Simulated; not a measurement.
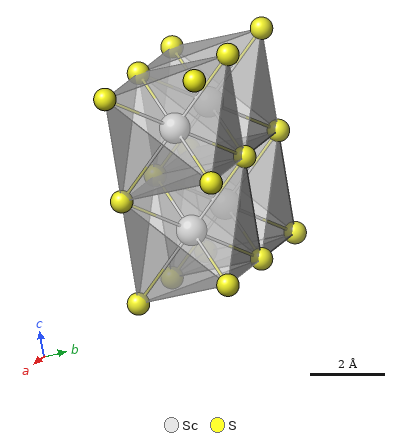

The structure (polyhedral view of the reduced cell, repeated 2 × 1 × 2, seen slightly off an axis; polyhedra are completed across the faces of the cell).

# Run report: ScS, band-structure calculation

ScS (2 atoms in the cell), computed with DFT, LDA, all-electron LAPW, scalar-relativistic, no spin polarisation.

The structure derives from an entry of the Crystallography Open Database. It belongs to a series of runs on one base structure; here: equal xy, yz and zx shear strains of +1 %.

**Input file**
```yaml
crystal:
  lattice:
    - [0.02583, 2.595915, 2.595915]
    - [2.595915, 0.02583, 2.595915]
    - [2.595915, 2.595915, 0.02583]
  atoms:
    - { symbol: Sc, position: [0.5, 0.5, 0.5] }
    - { symbol: S, position: [0.0, 0.0, 0.0] }
kpoints:
  mp_grid: { grid: [10, 10, 10] }
  band_path:
    path:
      - [0.0, 0.0, 0.0]
      - [0.5, 0.5, 0.5]
      - [0.247543133, 0.5, 0.752456867]
      - [-0.247543133, 0.247543133, 0.5]
      - [0.0, 0.0, 0.5]
      - [0.0, 0.0, 0.0]
      - [-0.3737715665, 0.0, 0.3737715665]
      - [0.0, 0.3737715665, 0.6262284335]
      - [0.0, 0.5, 0.5]
    npoints: 5
scf:
  occupations: { method: fermi_dirac, width: 0.02 }
hamiltonian:
  xc: lda
  pseudopotentials: { kind: all_electron, lapw: { basis_error: 0.00025 } }
output:
  forces: true
  stress: true
  eigenvalues: true
```

Launched with:
```bash
dft run input.yaml --threads 1 --pin off --max-ram 3072MiB --backend cpu --events-out ev --progress --plain --runs-dir out
```

**The program's output**
```
LAPW: plane waves up to 8.219 Å⁻¹, error target 2.5e-4 eV per atom; small_component_spin mean_spin; S in spheres of 1.165 Å, 14 of its electrons in bands, Dirac shells []; Sc in spheres of 1.418 Å, 11 of its electrons in bands, Dirac shells [] (how accurate: hamiltonian.pseudopotentials.lapw.basis_error, Limitations)
Engine: dft, x86_64-unknown-linux-gnu
Pseudopotentials: kind: all_electron
Pseudopotential: Sc, LAPW, valence charge 11, lapw/all_electron/scalar/gaussian/Sc, Koelling and Harmon's equation, gaussian nucleus
Pseudopotential: S, LAPW, valence charge 14, lapw/all_electron/scalar/gaussian/S, Koelling and Harmon's equation, gaussian nucleus
Functional definition: SPW92
  exchange = slater_x
  correlation = pw_c
Crystal: 2 atoms, lattice volume = 34.464 Å³
Basis set: ecut = 257.40080490947804 eV, 331 PW (Γ), exchange–correlation at level 2
Bands: 17, of which v1, the nominal top of the filled ones, is band 13 counted from 1 (12 counted from 0)
Symmetry: 12 space group operations
Space group: R-3m (ITA 166), of the structure as read, at distance tolerance 3.3e-5 Å
k-points: 116 of 1000
Non-local potential: Sc, projectors of the file, none
Non-local potential: S, projectors of the file, none
Initial density: superposition of atomic densities (chi_scale 0.1, normalization cell, long waves kept (reshape's long-wave potential 0.00 eV rms))
Initial wavefunctions: plane waves of lowest kinetic energy (no species holds an atomic orbital)
Functional: x = slater, c = lda
iter 1 solved again at ethr=1.92e-3 eV; its pass at ethr=1.00e-1 eV (dr2=4.80e-1 eV) is discarded
SCF iter   1: F=—  HF=-31583.392193 eV  |F-HF|=—  |Δ(HF+E_count)|=         —  Δρ=2.84e-2  dr2=4.80e-1  ethr=1.92e-3  ⟨swp⟩=2.1  Hψ=13646  notcnv=0
preconditioner: auto → Kerker (q_TF=auto, 2.586 Å⁻¹)  [metal: Δε(μ)=0.017 eV  Ē_g=9.296 eV  σ=0.020 eV  W_gap=0.21  n_scr=14 (ndim 8)  ℏωp=19.0 eV  f_vac=0.000  D(μ)=1.16/eV (n_scr^D=14)]
SCF iter   2: F=—  HF=-31583.247452 eV  |F-HF|=—  |Δ(HF+E_count)|=   1.45e-1  Δρ=1.31e-2  dr2=9.66e-2  ethr=1.92e-3  ⟨swp⟩=3.6  Hψ=19101  notcnv=0
automatic band count: the SCF goes on with 21 bands, as 17 were too few: the levels above may hold too much charge
SCF iter   3: F=—  HF=-31583.238288 eV  |F-HF|=—  |Δ(HF+E_count)|=   9.16e-3  Δρ=9.42e-3  dr2=5.37e-2  ethr=3.86e-4  ⟨swp⟩=2.0  Hψ=7424  notcnv=0
iter 4 solved again at ethr=2.36e-6 eV; its pass at ethr=2.15e-4 eV (dr2=5.89e-4 eV) is discarded
SCF iter   4: F=—  HF=-31583.230118 eV  |F-HF|=—  |Δ(HF+E_count)|=   8.17e-3  Δρ=1.65e-3  dr2=5.89e-4  ethr=2.36e-6  ⟨swp⟩=2.0  Hψ=12118  notcnv=0
SCF iter   5: F=—  HF=-31583.228937 eV  |F-HF|=—  |Δ(HF+E_count)|=   1.18e-3  Δρ=2.87e-4  dr2=2.08e-5  ethr=2.36e-6  ⟨swp⟩=2.2  Hψ=6817  notcnv=0
SCF iter   6: F=—  HF=-31583.228942 eV  |F-HF|=—  |Δ(HF+E_count)|=   4.81e-6  Δρ=1.25e-4  dr2=8.70e-6  ethr=8.31e-8  ⟨swp⟩=2.0  Hψ=6459  notcnv=0
SCF iter   7: F=—  HF=-31583.228939 eV  |F-HF|=—  |Δ(HF+E_count)|=   3.11e-6  Δρ=2.58e-5  dr2=2.27e-7  ethr=3.48e-8  ⟨swp⟩=2.0  Hψ=6457  notcnv=0
SCF iter   8: F=-31583.228939 eV  HF=-31583.228939 eV  |F-HF|=1.95e-9  |Δ(HF+E_count)|=   3.18e-8  Δρ=7.85e-6  dr2=3.28e-8  ethr=9.09e-10  ⟨swp⟩=2.0  Hψ=6457  notcnv=0
SCF 1 converged in 8 iterations: F = -31583.228939 eV  dr2 = 3.28e-8
```

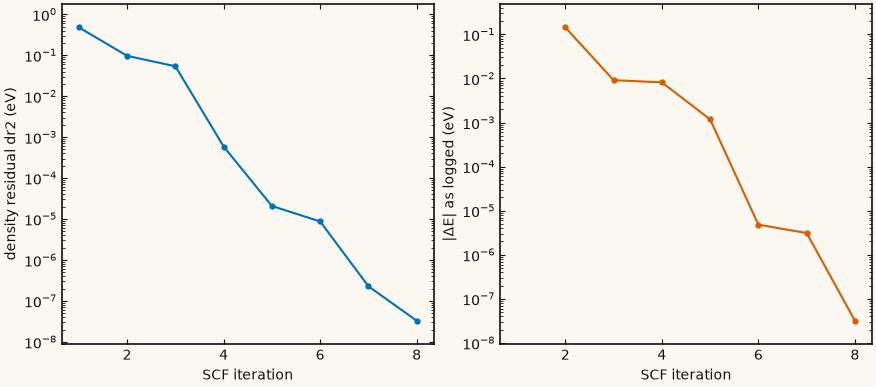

Convergence of the self-consistent field: density residual dr2 and size of the energy change against the SCF iteration. The residual falls at every step.

```
NSCF: frozen V_eff on 41 k-points
SCF converged after 8 iterations
Free energy (F): -31583.228939 eV
Harris-Foulkes:  -31583.228939 eV  (|F-HF|=1.95e-9)
Internal energy: -31583.227721 eV  (E = F + TS)
E sigma→0 (E₀):  -31583.228330 eV
Entropy (-TS):   -0.001218 eV (-0.609 meV/atom)
Fermi energy:    12.932595 eV
--- Per-component energies (eV) ---
  E_band       = -1331.849252
  E_kinetic    = 31786.942738
  E_xc         = -1683.649705
  E_electrostatic = -61686.520754  (all electrons and nuclei)
  E_smearing   = -0.001218  (= −TS)
  E_closure    = 0.000000  (closes the sum)
  E_atoms      = -31569.291888  (free atoms, spherical and without spin; not in F)
  Σ components = -31583.228939   (vs F -31583.228939, Δ=0.00e0)
  Basis errors (estimates in eV, not in F): energy 6.5e-5 per atom: plane waves 5.8e-5 (3.3e-5 summed), levels above the bands 3.7e-201, relativity 2.3e-9, radial functions 6.4e-6, core shells 2.8e-7; eigenvalues (radial functions only) 9.4e-7; not estimated: angular momenta, meshes, grids; target (lapw.basis_error) 2.5e-4; muffin-tin radii S 1.165 Å, Sc 1.418 Å
--- Forces (eV/Å), atoms counted from 1 ---
  atom   1  Sc    -0.00000000     0.00000000     0.00000000
  atom   2  S     -0.00000000    -0.00000000     0.00000000
  max |Σ_I F_I| component: 7.89e-31 eV/Å
--- Stress (GPa, compression-positive) ---
       -4.325754      -0.411005      -0.411005
       -0.411005      -4.325754      -0.411005
       -0.411005      -0.411005      -4.325754
  P = ⅓ Tr σ = -4.3258 GPa (-43.258 kbar)
--- Band table (eV; the first three rows and the last of 116) ---
  k-point 0: bands = ["-193.0111", "-138.7015", "-138.6997", "-138.6997", "-36.8546", "-15.7456", "-15.7377", "-15.7377", "-2.5881", "9.9242", "10.0266", "10.0266", "12.4497", "12.5775", "12.5775", "13.0466", "13.0466", "15.4920", "21.5622", "23.2051", "23.3020"]
  k-point 1: bands = ["-193.0111", "-138.7015", "-138.6997", "-138.6997", "-36.8528", "-15.7595", "-15.7461", "-15.7397", "-2.4727", "9.3162", "9.5801", "9.6679", "12.6384", "12.7509", "12.7702", "13.5194", "13.5326", "16.0438", "21.4084", "23.0045", "23.1145"]
  k-point 2: bands = ["-193.0111", "-138.7015", "-138.6997", "-138.6997", "-36.8480", "-15.8126", "-15.7508", "-15.7449", "-2.1528", "7.9870", "8.9241", "9.0123", "13.0347", "13.0907", "13.1719", "14.6060", "14.6240", "17.1223", "20.8199", "22.1837", "22.3302"]
  k-point 115: bands = ["-193.0111", "-138.7015", "-138.6997", "-138.6997", "-36.8370", "-15.9485", "-15.7548", "-15.7548", "-1.1654", "5.3768", "7.9910", "7.9910", "14.6108", "14.6108", "14.8696", "15.3277", "17.5070", "17.5070", "18.9926", "18.9926", "23.2827"]
```

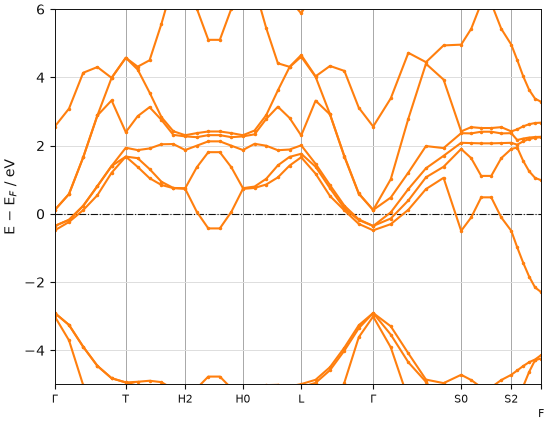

Band structure along Γ–T–H2–H0–L–Γ–S0–S2–F, with energies from the Fermi level. Bands cross the Fermi level: a metal at this level of theory.

**Key numbers**

| quantity | value |
| --- | --- |
| outcome | converged |
| space group (tolerance 0.01 Å) | R-3m (166) |
| electrons in bands | 25 |
| free energy | −31583.2289 eV |
| Fermi energy | 12.933 eV |
| pressure | −4.33 GPa |
| electronic character | metal |
| largest force (length of the vector) | under 0.001 eV/Å |
| hardware | 1 thread of Intel Xeon (Sapphire Rapids), 64 GiB of memory available, shared host |
| wall time | 19 s |
| peak memory | 0.5 GiB |

**Remarks**

The cell holds an odd number of electrons but the run has no spin polarisation.
